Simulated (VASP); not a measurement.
**Geometry relaxation, with input and output: ErS (part 6 of 8)**

Continued. System: ErS (2 atoms in the cell). Method: Kohn-Sham DFT of a periodic cell, PBE with rVV10, VASP PAW PBE potentials, recommended (VASP 6.6.1); cutoff 600 eV, 6×6×6 k-mesh, fermi-dirac of 0.05 eV, collinear spins. The structure derives from an entry of the Crystallography Open Database. The run did not end well. It belongs to a series of runs on one base structure; here: dispersion = rVV10. The run did not end well; see the last part.

Geometry of the input (Å; fractional positions):
```
0.0000  2.7210  2.7210
2.7210  0.0000  2.7210
2.7210  2.7210  0.0000
Er 0.0000  0.0000  0.0000
S  0.5000  0.5000  0.5000
```

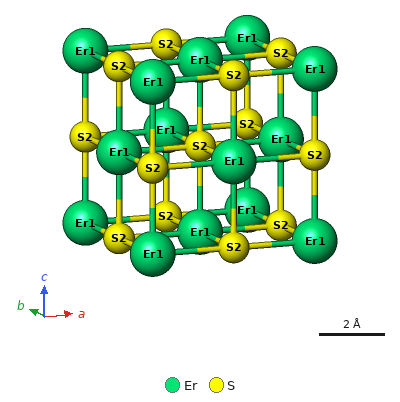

**Figure 1.** The structure as given in the input (ball-and-stick view of the cell 4 times as large as that of the calculation, set on its symmetry axes, seen slightly off an axis; atoms are numbered from 1 in the order of the input).

## Parts of OUTCAR, continued
```
 POSITION                                       TOTAL-FORCE (eV/Angst)
 -----------------------------------------------------------------------------------
      3.00482      3.00482     -0.00000         0.000000      0.000000     -0.000000
      3.00482      3.00482      3.00482        -0.000000     -0.000000      0.000000
 -----------------------------------------------------------------------------------
    total drift:                                0.000000      0.000000     -0.000000

  FREE ENERGIE OF THE ION-ELECTRON SYSTEM (eV)
  ---------------------------------------------------
  free  energy   TOTEN  =       -11.9413524721 eV

  energy  without entropy=      -11.8741740932  energy(sigma->0) =      -11.90776328

--------------------------------------- Ionic step        3  -------------------------------------------

 number of electron      28.0000064 magnetization       3.4988633

 number of electron      28.0000037 magnetization     -13.5747108

 number of electron      28.0000039 magnetization      -2.8426099

 E-fermi :  13.2133     XC(G=0):  -9.8132     alpha+bet :-10.8109

 val. band max:       13.0585777339   @ k =   0.5000   0.0000   0.0000
 cond. band min:      13.2138470330   @ k =  -0.3333   0.3333   0.1667
 fundamental gap:      0.1552692991
 Fermi energy:        13.2133419232

 spin component 1

 k-point     1 :       0.0000    0.0000    0.0000
  band No.  band energies     occupation
      1    -420.3378      1.00000
      2    -323.7475      1.00000
      3    -322.5329      1.00000
      4    -321.5629      1.00000
      5    -320.4227      1.00000
      6    -169.4153      1.00000
      7      -9.1396      1.00000
      8      -8.9246      1.00000
      9      -8.6173      1.00000
     10      -0.2334      1.00000
     11       9.1510      1.00000
     12      11.6108      1.00000
     13      11.6977      1.00000
     14      20.3500      0.00000
     15      23.0942      0.00000
     16      26.4502      0.00000
     17      27.3179      0.00000
     18      31.8803      0.00000
     19      34.1347      0.00000
     20      36.9261      0.00000

 k-point     2 :       0.1667    0.0000    0.0000
  band No.  band energies     occupation
      1    -393.2119      1.00000
      2    -322.0450      1.00000
      3    -321.0562      1.00000
      4    -317.7726      1.00000
      5    -171.6958      1.00000
      6    -163.6897      1.00000
      7    -157.8882      1.00000
      8      -8.2988      1.00000
      9      -7.3011      1.00000
     10       0.2563      1.00000
     11      10.8570      1.00000
     12      11.2061      1.00000
     13      11.7327      1.00000
     14      20.9762      0.00000
     15      24.8839      0.00000
     16      26.1151      0.00000
     17      28.1349      0.00000
     18      30.6420      0.00000
     19      36.1907      0.00000
     20     116.8844      0.00000

 k-point     3 :       0.3333    0.0000    0.0000
  band No.  band energies     occupation
      1    -700.6439      1.00000
      2    -323.6856      1.00000
      3    -321.4075      1.00000
      4    -317.8758      1.00000
      5    -179.1096      1.00000
      6    -164.9430      1.00000
      7    -171.3744      1.00000
      8      -8.4350      1.00000
      9      -0.0057      1.00000
     10      10.2345      1.00000
     11      10.7069      1.00000
     12      11.1961      1.00000
     13      23.5667      0.00000
     14      24.5691      0.00000
     15      28.2853      0.00000
     16      33.5623      0.00000
     17      33.9287      0.00000
     18      36.6357      0.00000
     19     216.9890      0.00000
     20     300.5465      0.00000

 k-point     4 :       0.5000    0.0000    0.0000
  band No.  band energies     occupation
      1    -726.6777      1.00000
      2    -322.9576      1.00000
      3    -321.3717      1.00000
      4    -320.3153      1.00000
      5    -299.7930      1.00000
      6    -176.5682      1.00000
      7    -160.5375      1.00000
      8    -148.6970      1.00000
      9    -133.7539      1.00000
     10       0.3334      1.00000
     11      10.8739      1.00000
     12      11.0574      1.00000
     13      11.2297      1.00000
     14      23.9278      0.00000
     15      25.1760      0.00000
     16      33.9932      0.00000
     17      37.8420      0.00000
     18      40.6099      0.00000
     19     120.8382      0.00000
     20     173.9408      0.00000

 k-point     5 :       0.1667    0.1667    0.0000
  band No.  band energies     occupation
      1    -715.0043      1.00000
      2    -321.5443      1.00000
      3    -320.4319      1.00000
      4    -255.9011      1.00000
      5    -162.7227      1.00000
      6    -147.6920      1.00000
      7     -85.3809      1.00000
      8      -0.2872      1.00000
      9      10.6300      1.00000
     10      10.4592      1.00000
     11      11.2508      1.00000
     12      15.2848      0.00000
     13      24.4437      0.00000
     14      26.7233      0.00000
     15      27.4627      0.00000
     16      32.3273      0.00000
     17      33.7749      0.00000
     18      36.3176      0.00000
     19     117.5147      0.00000
     20     596.9591      0.00000

 [... the levels of 10 k-points are left out ...]

 k-point    16 :      -0.3333    0.5000    0.1667
  band No.  band energies     occupation
      1    -716.8740      1.00000
      2    -323.3112      1.00000
      3    -322.1643      1.00000
      4    -321.8740      1.00000
      5    -320.7870      1.00000
      6    -263.5752      1.00000
      7    -151.5717      1.00000
      8    -132.9906      1.00000
      9      -8.8265      1.00000
     10      -8.6612      1.00000
     11      -5.2265      1.00000
     12      -0.0880      1.00000
     13      10.1734      1.00000
     14      10.8493      1.00000
     15      11.7232      1.00000
     16      26.5924      0.00000
     17      28.9180      0.00000
     18      31.8032      0.00000
     19      35.4659      0.00000
     20      52.5635      0.00000
 Fermi energy:        13.2133419232

 spin component 2

 k-point     1 :       0.0000    0.0000    0.0000
  band No.  band energies     occupation
      1    -780.8853      1.00000
      2    -312.2050      1.00000
      3    -307.2077      1.00000
      4    -305.8310      1.00000
      5    -243.6041      1.00000
      6    -231.5839      1.00000
      7    -231.8300      1.00000
      8     -14.0216      1.00000
      9     -13.6171      1.00000
     10     -12.7264      1.00000
     11     -10.0657      1.00000
     12       4.0152      1.00000
     13      13.6555      0.00014
     14      15.0447      0.00000
     15      23.2371      0.00000
     16      23.4362      0.00000
     17      24.1996      0.00000
     18      30.6708      0.00000
     19      51.1834      0.00000
     20      65.9534      0.00000

 k-point     2 :       0.1667    0.0000    0.0000
  band No.  band energies     occupation
      1    -781.8806      1.00000
      2    -312.2604      1.00000
      3    -311.0627      1.00000
      4    -308.0255      1.00000
      5    -256.1216      1.00000
      6    -234.1595      1.00000
      7    -192.8078      1.00000
      8    -201.5029      1.00000
      9     -13.7064      1.00000
     10     -13.4105      1.00000
     11     -12.3292      1.00000
     12     -10.1412      1.00000
     13      -9.4968      1.00000
     14       3.9186      1.00000
     15      13.9756      0.00000
     16      14.5208      0.00000
     17      15.8682      0.00000
     18      23.5761      0.00000
     19      24.1176      0.00000
     20      29.9429      0.00000

 k-point     3 :       0.3333    0.0000    0.0000
  band No.  band energies     occupation
      1    -782.9252      1.00000
      2    -313.1434      1.00000
      3    -309.2388      1.00000
      4    -301.0467      1.00000
      5    -224.1246      1.00000
      6    -206.2029      1.00000
      7    -148.7101      1.00000
      8    -130.9874      1.00000
      9     -13.4384      1.00000
     10     -11.7852      1.00000
     11     -10.4774      1.00000
     12      -9.8098      1.00000
     13       3.6560      1.00000
     14       7.8811      1.00000
     15      13.3591      0.05141
     16      14.4116      0.00000
     17      16.5300      0.00000
     18      25.9212      0.00000
     19      54.9225      0.00000
     20     331.5954      0.00000

 k-point     4 :       0.5000    0.0000    0.0000
  band No.  band energies     occupation
      1    -783.0623      1.00000
      2    -311.4359      1.00000
      3    -308.4197      1.00000
      4    -306.8134      1.00000
      5    -306.0076      1.00000
      6    -232.4519      1.00000
      7    -210.4813      1.00000
      8    -203.1083      1.00000
      9     -13.4299      1.00000
     10     -10.1755      1.00000
     11      -9.9026      1.00000
     12      -9.7517      1.00000
     13       2.4160      1.00000
     14       4.2300      1.00000
     15      13.0586      0.95670
     16      14.0174      0.00000
     17      14.0525      0.00000
     18      16.0635      0.00000
     19      21.6021      0.00000
     20     248.2252      0.00000

 k-point     5 :       0.1667    0.1667    0.0000
  band No.  band energies     occupation
      1    -782.6633      1.00000
      2    -311.9619      1.00000
      3    -311.2787      1.00000
      4    -307.6442      1.00000
      5    -306.9244      1.00000
      6    -235.1843      1.00000
      7    -233.5015      1.00000
      8    -211.8007      1.00000
      9     -14.0375      1.00000
     10     -13.8646      1.00000
     11     -12.5114      1.00000
     12     -11.7419      1.00000
     13      -9.7995      1.00000
     14      -9.7115      1.00000
     15       4.2440      1.00000
     16      13.8457      0.00000
     17      14.4195      0.00000
     18      15.1172      0.00000
     19      21.0240      0.00000
     20      23.7638      0.00000

 [... the levels of 10 k-points are left out ...]

 k-point    16 :      -0.3333    0.5000    0.1667
  band No.  band energies     occupation
      1    -782.9457      1.00000
      2    -310.7712      1.00000
      3    -308.3551      1.00000
      4    -307.3475      1.00000
      5    -282.5615      1.00000
      6    -241.9398      1.00000
      7    -222.7429      1.00000
      8    -220.5686      1.00000
      9    -210.8470      1.00000
     10     -12.3444      1.00000
     11     -11.6822      1.00000
     12     -10.6532      1.00000
     13      -9.6520      1.00000
     14       4.5625      1.00000
     15      11.8442      1.00000
     16      12.8216      0.99960
     17      14.9738      0.00000
     18      24.3900      0.00000
     19      43.7442      0.00000
     20      71.2914      0.00000

------------------------ aborting loop EDIFF was not reached (unconverged)  ----------------------------

  FORCE on cell =-STRESS in cart. coord.  units (eV):
  Direction    XX          YY          ZZ          XY          YZ          ZX
  --------------------------------------------------------------------------------------
  -------------------------------------------------------------------------------------
  Total    11275.5355932  11275.5355932  11275.5355932      0.0000000     -0.0000000      0.0000000
  in kB   407929.6455270 407929.6455270 407929.6455270      0.0000000     -0.0000000      0.0000000
  external PRESSURE =  407929.6455270 kB  Pullay stress =       0.0000000 kB

 VOLUME and BASIS-vectors are now :
 -----------------------------------------------------------------------------
  energy-cutoff  :      600.00
  volume of cell :       44.29
      direct lattice vectors                 reciprocal lattice vectors
     0.000000000  2.808088772  2.808088772    -0.178057049  0.178057049  0.178057049
     2.808088772  0.000000000  2.808088772     0.178057049 -0.178057049  0.178057049
     2.808088772  2.808088772 -0.000000000     0.178057049  0.178057049 -0.178057049

 POSITION                                       TOTAL-FORCE (eV/Angst)
 -----------------------------------------------------------------------------------
      0.00000      0.00000      0.00000         0.000000     -0.000000      0.000000
      2.80809      2.80809      2.80809        -0.000000      0.000000     -0.000000
 -----------------------------------------------------------------------------------
    total drift:                               -0.000004      0.000011     -0.000024

  FREE ENERGIE OF THE ION-ELECTRON SYSTEM (eV)
  ---------------------------------------------------
  free  energy   TOTEN  =     -1449.6789647566 eV

  energy  without entropy=    -1449.6693129210  energy(sigma->0) =    -1449.67413884

--------------------------------------- Ionic step        4  -------------------------------------------

 number of electron      28.0000133 magnetization      -2.8424834

------------------------ aborting loop EDIFF was not reached (unconverged)  ----------------------------

  FORCE on cell =-STRESS in cart. coord.  units (eV):
  Direction    XX          YY          ZZ          XY          YZ          ZX
  --------------------------------------------------------------------------------------
  -------------------------------------------------------------------------------------
  Total    -2008.8914931  -2008.8914931  -2008.8914931     -0.0000000      0.0000000     -0.0000000
  in kB   -59654.8882465 -59654.8882465 -59654.8882465     -0.0000000      0.0000000     -0.0000000
  external PRESSURE =  -59654.8882465 kB  Pullay stress =       0.0000000 kB

 VOLUME and BASIS-vectors are now :
 -----------------------------------------------------------------------------
  energy-cutoff  :      600.00
  volume of cell :       53.95
      direct lattice vectors                 reciprocal lattice vectors
     0.000000000  2.999141871  2.999141871    -0.166714354  0.166714354  0.166714354
     2.999141871  0.000000000  2.999141871     0.166714354 -0.166714354  0.166714354
     2.999141871  2.999141871 -0.000000000     0.166714354  0.166714354 -0.166714354

 POSITION                                       TOTAL-FORCE (eV/Angst)
 -----------------------------------------------------------------------------------
      2.99914      2.99914     -0.00000        -0.000000     -0.000000     -0.000000
      2.99914      2.99914      2.99914         0.000000      0.000000      0.000000
 -----------------------------------------------------------------------------------
    total drift:                               -0.000004     -0.000009      0.000036

  FREE ENERGIE OF THE ION-ELECTRON SYSTEM (eV)
  ---------------------------------------------------
  free  energy   TOTEN  =     -4122.9129523189 eV

  energy  without entropy=    -4122.8773789808  energy(sigma->0) =    -4122.89516565

--------------------------------------- Ionic step        5  -------------------------------------------

 number of electron      27.9999743 magnetization      -0.0175418

 number of electron      27.9999748 magnetization       0.4313718

 E-fermi :  61.1269     XC(G=0):  -8.5371     alpha+bet : -9.7786

 val. band max:       61.1258818413   @ k =  -0.3333   0.3333   0.1667
 cond. band min:      61.1295464656   @ k =   0.5000   0.3333   0.0000
 fundamental gap:      0.0036646243
 Fermi energy:        61.1269057351

 spin component 1

 k-point     1 :       0.0000    0.0000    0.0000
  band No.  band energies     occupation
      1   -2027.4929      1.00000
      2    -777.1251      1.00000
      3    -777.1245      1.00000
      4    -777.1198      1.00000
      5    -553.3231      1.00000
      6    -553.3203      1.00000
      7    -553.3130      1.00000
      8    -551.8033      1.00000
      9    -551.8017      1.00000
     10    -551.7780      1.00000
     11    -548.8774      1.00000
     12     -50.9675      1.00000
     13     -50.9261      1.00000
     14      62.7939      0.00000
     15      69.5840      0.00000
     16      76.4086      0.00000
     17      81.4842      0.00000
     18     124.0180      0.00000
     19     147.2599      0.00000
     20     222.1669      0.00000

 k-point     2 :       0.1667    0.0000    0.0000
  band No.  band energies     occupation
      1   -2026.3445      1.00000
      2    -776.0995      1.00000
      3    -776.0984      1.00000
      4    -768.6554      1.00000
      5    -553.5861      1.00000
      6    -553.1146      1.00000
      7    -553.1061      1.00000
      8    -552.5932      1.00000
      9    -551.2310      1.00000
     10    -551.2188      1.00000
     11    -550.0573      1.00000
     12     -50.9210      1.00000
     13     -50.8357      1.00000
     14      61.1125      0.57144
     15      84.9967      0.00000
     16      95.5008      0.00000
     17     120.1298      0.00000
     18     174.3754      0.00000
     19     191.6985      0.00000
     20     392.8520      0.00000

 k-point     3 :       0.3333    0.0000    0.0000
  band No.  band energies     occupation
      1   -2026.4395      1.00000
      2    -777.3375      1.00000
      3    -777.3358      1.00000
      4    -768.0184      1.00000
      5    -555.5638      1.00000
      6    -554.4039      1.00000
      7    -554.3910      1.00000
      8    -553.4870      1.00000
      9    -553.4782      1.00000
     10    -550.3786      1.00000
     11    -548.4388      1.00000
     12     -51.0741      1.00000
     13     -50.8845      1.00000
     14     -50.8555      1.00000
     15      61.5050      0.00052
     16      70.9446      0.00000
     17      84.5896      0.00000
     18     109.2175      0.00000
     19     143.9912      0.00000
     20    2174.3650      0.00000
```

Run time: the VASP run behind this (2 atoms in its input) was stopped at its time limit after 55 min of wall time on one MPI rank of Intel Xeon Platinum 8559C (Emerald Rapids). Launch command: `mpirun -np 1 vasp_std > vasp.out`. The host was shared with other jobs.
